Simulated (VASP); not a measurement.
Consider EuMg₂Sb₂.

```yaml
crystal:
  lattice:
    - [4.69500, 0.00000, 0.00000]
    - [-2.34750, 4.06599, 0.00000]
    - [0.00000, 0.00000, 7.72400]
  atoms:
    - { symbol: Eu, position: [0.00000, 0.00000, 0.00000] }
    - { symbol: Sb, position: [0.33333, 0.66667, 0.25290] }
    - { symbol: Sb, position: [0.66667, 0.33333, 0.74710] }
    - { symbol: Mg, position: [0.66667, 0.33333, 0.36920] }
    - { symbol: Mg, position: [0.33333, 0.66667, 0.63080] }
```

Space group P-3m1; spin-polarised.

Level of theory: VASP, Kohn-Sham DFT of a periodic cell, PBEsol, VASP PAW PBE potentials, recommended.

### Predict the valence pseudo-density and spin density between the atoms.

Eu–Sb (3.34 Å): ρ at the midpoint is about 0.15 e/Å³.
The spin density sits on Eu: +6.6 μB in one cell of 5 atoms: parallel moments, as they must be, since the calculation's own cell holds one magnetic site. The cell of the calculation (5 atoms) carries 7.0 μB of net spin moment.

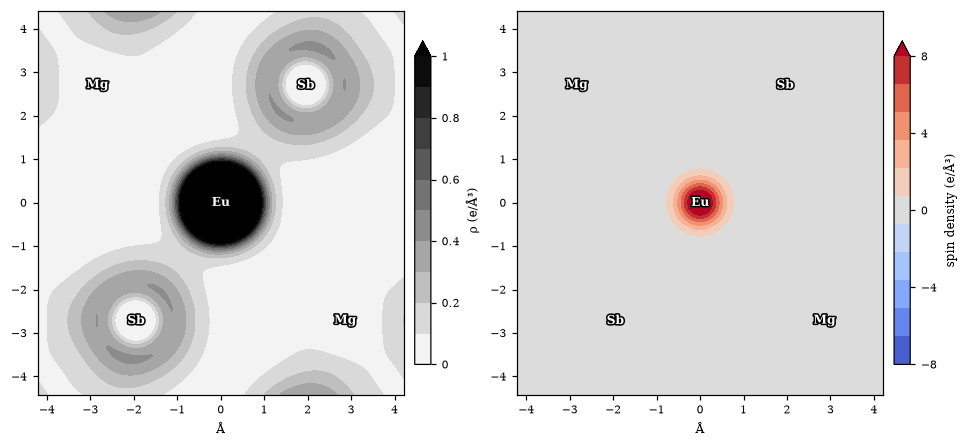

Computed valence pseudo-density and spin density on the (110) plane of the conventional cell, in this order. 

The density is the valence pseudo-density of a PAW calculation; it isn't the true density close to the nuclei.

The PBEsol single point behind this (5 atoms in its input) took 5.7 min of wall time on 2 MPI ranks of AMD EPYC 7R13 (Zen 3). The command was `mpirun -np 2 vasp_std > vasp.out`. The host was shared with other jobs, which can slow a run.
